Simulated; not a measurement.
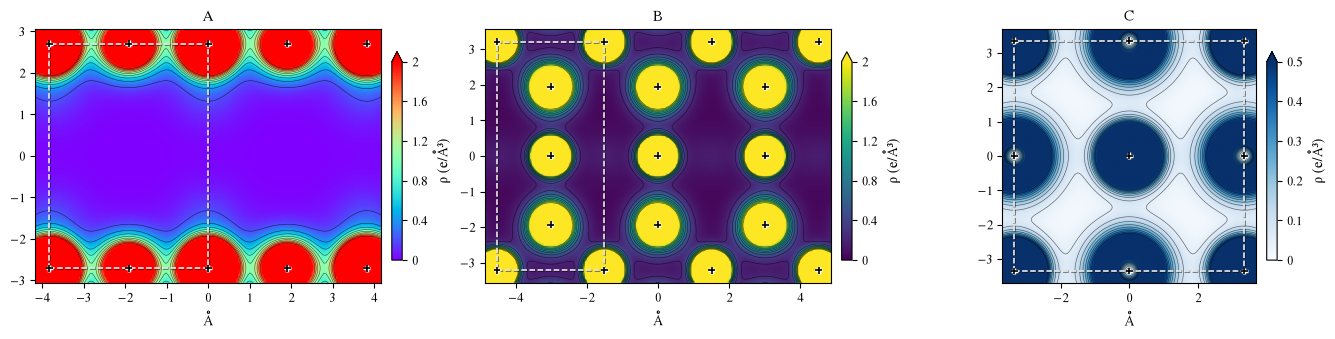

The valence electron density of 3 systems, each on a plane through atoms (crosses mark nuclei in the plane).

The calculation used DFT PBE, scalar-relativistic, plane waves, PAW.

System 1: WO3, the (011) plane of the conventional cell. Space group Pm-3m; a structure from a database of computed crystals, not necessarily the ambient phase.

```
W O
1.0
     3.82613    0.00000    0.00000
     0.00000    3.82613    0.00000
     0.00000    0.00000    3.82613
W O
1 3
Direct
  0.00000 0.00000 0.00000
  0.00000 0.00000 0.50000
  0.00000 0.50000 0.00000
  0.50000 0.00000 0.00000
```

System 2: MgF2, the (11̄0) plane of the conventional cell. Space group P4₂/mnm; a structure from a database of computed crystals, not necessarily the ambient phase; changed on purpose from its base cell (volume × 0.91, shape and atoms relaxed); computed pressure about 11 GPa in this cell.

System 3: KBr, the (001) plane of the conventional cell. Space group Fm-3m.

```yaml
crystal:
  lattice:
    - [6.70090, 0.00000, 0.00000]
    - [0.00000, 6.70090, 0.00000]
    - [0.00000, 0.00000, 6.70090]
  atoms:
    - { symbol: K, position: [0.00000, 0.00000, 0.00000] }
    - { symbol: K, position: [0.50000, 0.50000, 0.00000] }
    - { symbol: K, position: [0.50000, 0.00000, 0.50000] }
    - { symbol: K, position: [0.00000, 0.50000, 0.50000] }
    - { symbol: Br, position: [0.50000, 0.00000, 0.00000] }
    - { symbol: Br, position: [0.00000, 0.50000, 0.00000] }
    - { symbol: Br, position: [0.00000, 0.00000, 0.50000] }
    - { symbol: Br, position: [0.50000, 0.50000, 0.50000] }
```

**Match each panel to its system.**

Panel A is system 1, WO3: the plane holds W and O. W–O (1.91 Å): ρ is about 1.1 e/Å³ halfway. Panel B is system 2, MgF2: the plane holds Mg and F. Mg–F (1.94 Å): ρ at the midpoint is about 0.39 e/Å³. Panel C is system 3, KBr: the plane holds K and Br. K–Br (3.35 Å): ρ is about 0.08 e/Å³ halfway, with its minimum of 0.07 e/Å³ about 1.5 Å from K.

Wall time of the runs: PBE cell relaxation (2 runs, 2 to 4 atoms), 5.1 to 11 s each on one thread; PBE fixed-volume relaxation (6 atoms), 14 s on 2 threads. They ran on Arm Neoverse V1 or Intel Xeon 6975P-C (Granite Rapids), where recorded. Launch command of the longest: `dft run input.yaml --threads 2 --pin off --max-ram 5120MiB --backend cpu --events-out ev --progress --plain --runs-dir out`. The times give a sense of scale, and aren't a controlled comparison. Some hosts were shared, so the times are rough. The program was a development build.
